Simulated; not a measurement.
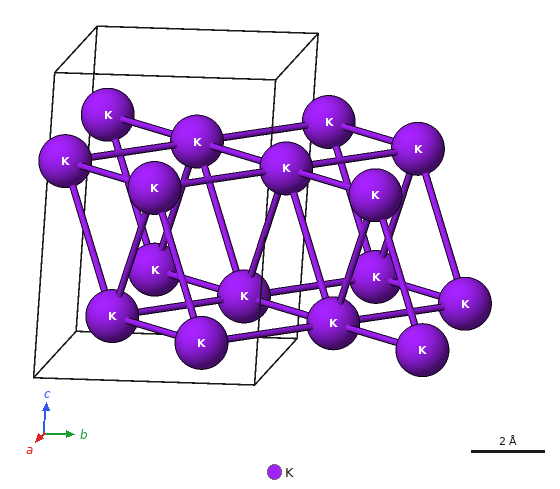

This is a symmetric starting cell of K. A ball-and-stick model of the conventional cell (2 times the calculation's cell), repeated 2 × 2 × 1 with one cell outlined, seen slightly off an axis. Lengths and directions refer to the drawn axes.

The calculation used DFT PBE, scalar-relativistic, plane waves, PAW. (plane-wave cutoff 420 eV; k-point mesh 10 × 10 × 6; occupations gaussian; smearing width 0.1 eV; no spin polarisation)

Change: The cell is strained by +7.8 % roughly along b, +1.6 % roughly along [3 −1 −1], −1.4 % along [2 0 3] (volume +8.0 %) and atoms are displaced by 0.06 Å relative to the cell: K2 0.06 Å roughly along [−1 2 0]. No relaxation follows. The starting cell wasn't computed here and needn't be at equilibrium, so pressure and forces aren't due to the change alone.

Input
```yaml
crystal:
  lattice:
    - [4.6624271346, 0.1327858965, -0.0120513796]
    - [0.131333938, 4.5848101944, 0.0224087098]
    - [-2.3539382395, -2.293304038, 7.8995582333]
  atoms:
    - { symbol: K, position: [0.3647050182, 0.6087182885, 0.7515478773] }
    - { symbol: K, position: [0.6352949818, 0.3912817115, 0.2484521227] }
basis:
  ecutwfc: 420
kpoints:
  mp_grid: { grid: [10, 10, 6] }
hamiltonian:
  xc: pbe
scf:
  occupations: { method: gaussian, width: 0.1 }
output:
  forces: true
  stress: true
  eigenvalues: true
```

Run as
```bash
dft run input.yaml --threads 1 --pin off --max-ram 1331MiB --backend cpu --events-out ev --progress --plain --runs-dir out
```

Q: What is the effect?

A: Some distances before and after: K–K 4.417 → 4.587 to 4.664 Å, K–K 4.542 → 4.445 Å, K–K 4.593 → 4.662 Å, K–K 4.569 → 4.562 Å. The space group stays P-1 (No. 2). The pressure is −0.2 GPa (not all of it need come from the change, since the unchanged cell can be under pressure at this level too). The principal stresses (compression positive) are −0.2 GPa roughly along [−1 3 0], −0.4 GPa roughly along [3 1 −1], none along the third axis. The largest forces, 0.02 eV/Å, act on K1 and K2.

The changed structure in the same view:

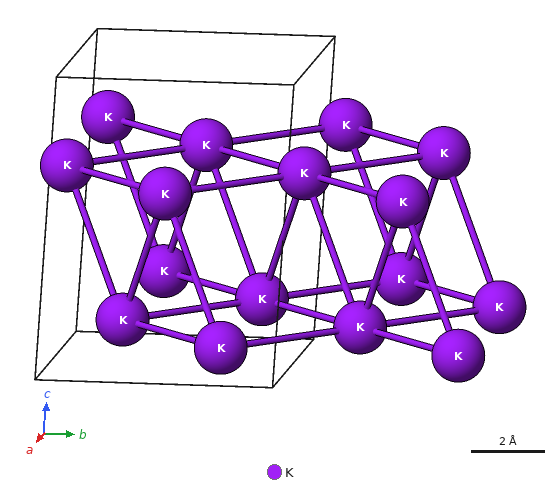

Timing: the PBE single point behind this (2 atoms in its input) took 58 s on one thread (processor not recorded). The program was a development build.
